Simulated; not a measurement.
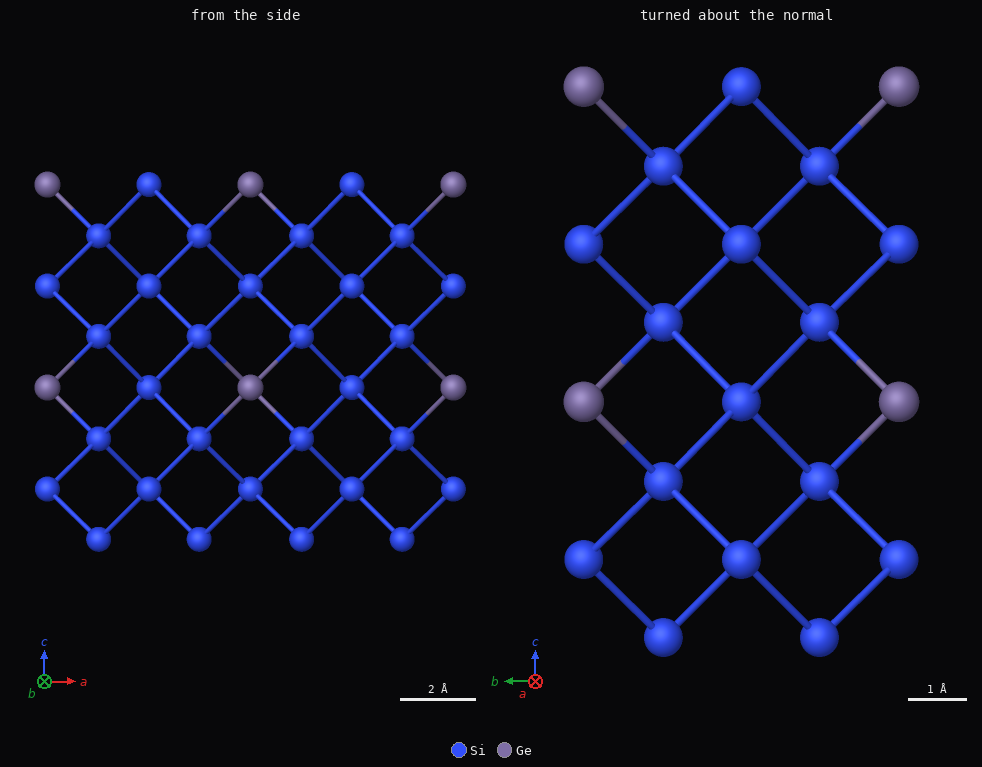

A ball-and-stick picture of a periodic slab, seen from the side and turned about the normal. The surface normal points up in side views; the vacuum is left out. 2×1 cells are drawn in the plane, with atoms at the edges repeated.

The cell holds 14 Si, 2 Ge.

Question: Name the terminations.

Answer: The top face ends in Ge and Si, the bottom face in Si. The faces differ, so the slab can carry a dipole.

Question: What height do the atoms span?

Answer: About 10 Å from the lowest to the highest atom.

Question: How are the atomic planes stacked?

Answer: Eight planes: SiGe / Si / Si / Si / SiGe / Si / Si / Si.

Starting structure: a structure listed in the Materials Project. The crystal was then opened or pressed together across a cut. It went into a calculation with the program.

The r2SCAN single point behind this (16 atoms in its input) needed 40 s of wall time on 2 threads of Intel Xeon 6975P-C (Granite Rapids), with a peak memory of 1.7 GiB. The host was shared with other jobs. The program was a development build.
